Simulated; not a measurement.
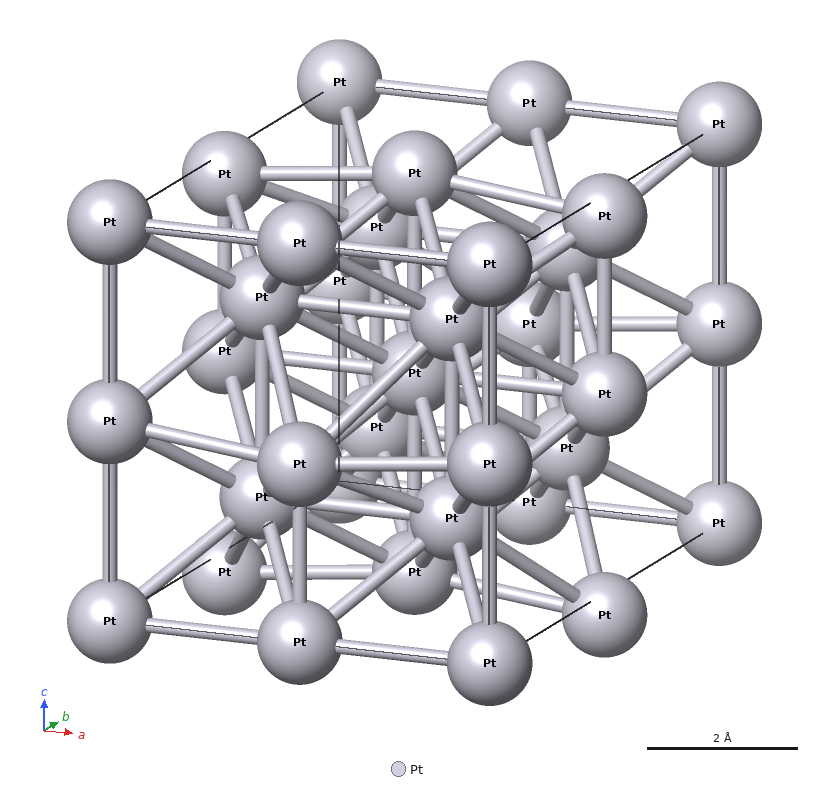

Ball-and-stick model, viewed slightly off an axis. The frame is the conventional unit cell; atoms at its boundary are shown with their periodic copies.

The box has a = 5.54 Å, b = 7.83 Å, c = 5.54 Å, α = 90.00°, β = 90.00°, γ = 90.00°.

The composition is Pt.

> Identify the Bravais lattice.

Body-centred orthorhombic.

> What is the Hermann-Mauguin symbol of the space group?

Imm2 (No. 44), with Pt on 2b, Pt on 2b, Pt on 8e, Pt on 2a and Pt on 2a.

Origin of the cell: a measured structure from the Crystallography Open Database. The cell was then strained or its atoms displaced on purpose. It went into a calculation with the program.

At this level of theory the run's own cell isn't at rest (compressed, at 15 GPa and force components up to 4.6 eV/Å), so its distances can differ from those at equilibrium, the more so the softer the solid.

Time and hardware: the PBE single point behind this (8 atoms in its input) took 98 s (wall time) on 2 threads of Intel Xeon at 2.5 GHz (Skylake/Cascade Lake), with a peak memory of 1.3 GiB. The host was shared, and the program was a development build.
